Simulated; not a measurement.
Consider this structure.

```cif
data_structure
_symmetry_space_group_name_H-M 'P 1'
_symmetry_Int_Tables_number 1
_cell_length_a 3.6968
_cell_length_b 3.6968
_cell_length_c 5.6066
_cell_angle_alpha 90.000
_cell_angle_beta 90.000
_cell_angle_gamma 120.000
_cell_volume 66.35
loop_
_atom_site_label
_atom_site_type_symbol
_atom_site_fract_x
_atom_site_fract_y
_atom_site_fract_z
_atom_site_occupancy
Zr1 Zr 0.00000 0.00000 0.00000 1
S1 S 0.33333 0.66667 0.21780 1
S2 S 0.66667 0.33333 0.78220 1
```

### Describe what this structure looks like.

The formula is ZrS₂. The atoms follow space group P-3m1 (No. 164); the Bravais lattice is primitive hexagonal. It belongs to the family called cadmium iodide (CdI₂, 1T) type. The cell has 3 atoms, namely 1 Zr, 2 S. The Zr atoms are each bonded to six S in a distorted octahedral arrangement at 2.46 Å. The coordination shell of S holds three Zr in a trigonal pyramidal arrangement at 2.46 Å. Some metal-metal contacts may not be counted. The contacts within bonding distance build ZrS2 layers parallel to (001).

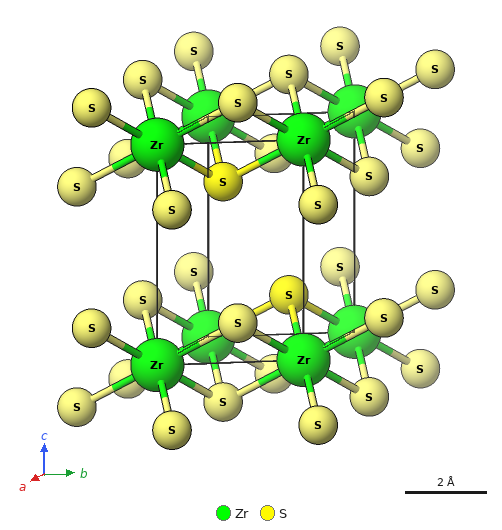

Structure drawing (ball-and-stick), viewed slightly off an axis. Lines trace the edges of the conventional unit cell. Bonded neighbours in the next cells are drawn too, in fainter colours.

The structure comes from a structure as deposited in the Crystallography Open Database. The cell was then strained or its atoms displaced on purpose. It went into a calculation with the program.

At this level of theory the cell isn't at rest (compressed, at 14 GPa and forces up to 2.5 eV/Å), so its distances can differ from those at equilibrium, the more so the softer the solid.

Run time: the PBE single point behind this (3 atoms in its input) took 9.4 s (wall time) on one thread (processor not recorded). Command: `dft run input.yaml --threads 1 --pin off --max-ram 1331MiB --backend cpu --events-out ev --progress --plain --runs-dir out`. The program was a development build.
